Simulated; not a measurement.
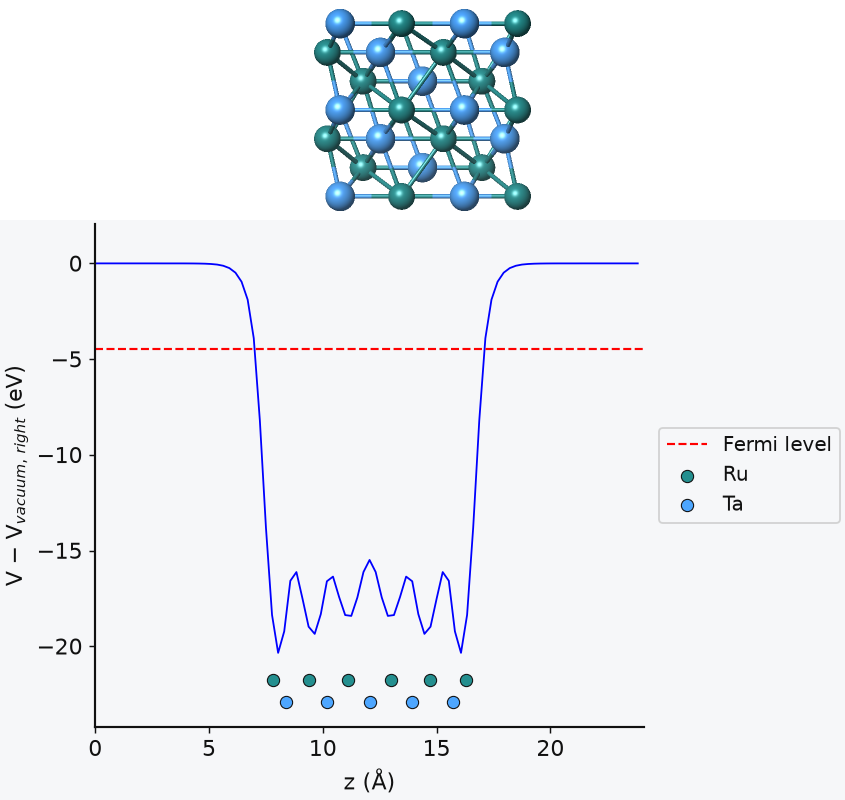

Plane-averaged electrostatic potential energy of an electron across the slab; circles at the bottom mark the heights of the atoms (positions after relaxation). The structure is drawn too.

Calculation on a (111) slab cut from TaRu (Pm-3m), of composition Ta5Ru6 (not the bulk's), ended by Ru planes, 11 atoms in the cell.

Computed with an electronic-structure code: DFT r2SCAN, scalar-relativistic, plane waves, PAW, no spin polarisation, 9×9×1 k mesh, 500 eV cutoff.

Read off the work function of each face.

Answer. The work function is 4.48 eV, the same on both faces. The two vacuum levels agree, so the slab has no net dipole along its normal.

How thick are slab and vacuum?

Answer. The outermost atoms are 8.5 Å apart, which leaves 15.6 Å of vacuum in a cell 24.1 Å high.

Spin-orbit coupling is left out, which matters for Ta.

Cost: the r2SCAN relaxation behind this (11 atoms in its input) took 5.4 min of wall time on 2 threads of Intel Xeon Platinum 8488C (Sapphire Rapids), with a peak memory of 2.1 GiB. The host was shared, so the time is rough. The program was a development build.
